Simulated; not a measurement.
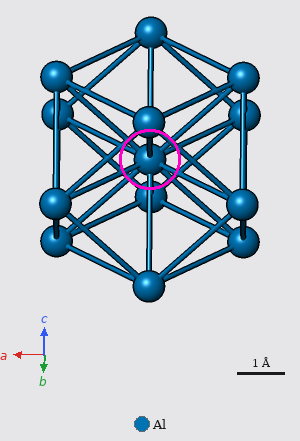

Perfect Al. Style: ball-and-stick. Shown: the atoms within 3.8 Å of one point, from a free direction.

Level of theory: DFT PBE, scalar-relativistic, plane waves, PAW. (plane-wave cutoff 420 eV; k-point mesh 1 × 1 × 1; occupations gaussian; smearing width 0.1 eV; collinear spin) The cell is small and the k-mesh coarse, so the numbers are rough. The axes drawn are those of the host's conventional cell.

An aluminium atom is replaced by cobalt at the ringed place, in charge state 0. The supercell has 16 sites, and the atoms are relaxed at the host's cell.

> Predict the relaxed surroundings of the defect.

In the host the Al atom has 12 Al at 2.86 Å; the Co atom ends with 12 Al at 2.66 Å. Of the host's atoms, an aluminium atom moves furthest from its site, by 0.19 Å. Relaxing the atoms from the host's sites lowers the energy by 1.12 eV. At a tolerance of 0.02 Å the relaxed supercell has space group Im-3m.

The relaxed defect, seen from the same direction:

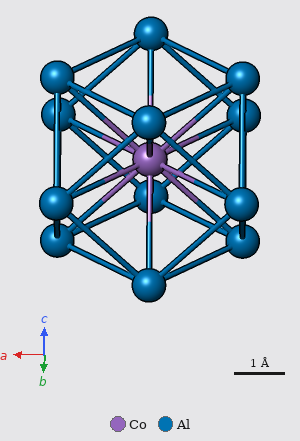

Limits of the set-up: the k-point mesh may be coarse for a cell with partly filled bands.

Wall-clock times with 16 atoms in the input, where recorded: PBE single point, 0.45 s on 4 threads of Arm Neoverse V1; PBE relaxation, 10 s on 4 threads of Arm Neoverse N1. This isn't a like-for-like benchmark. The machines were shared, so the times are rough. The program was a development build.
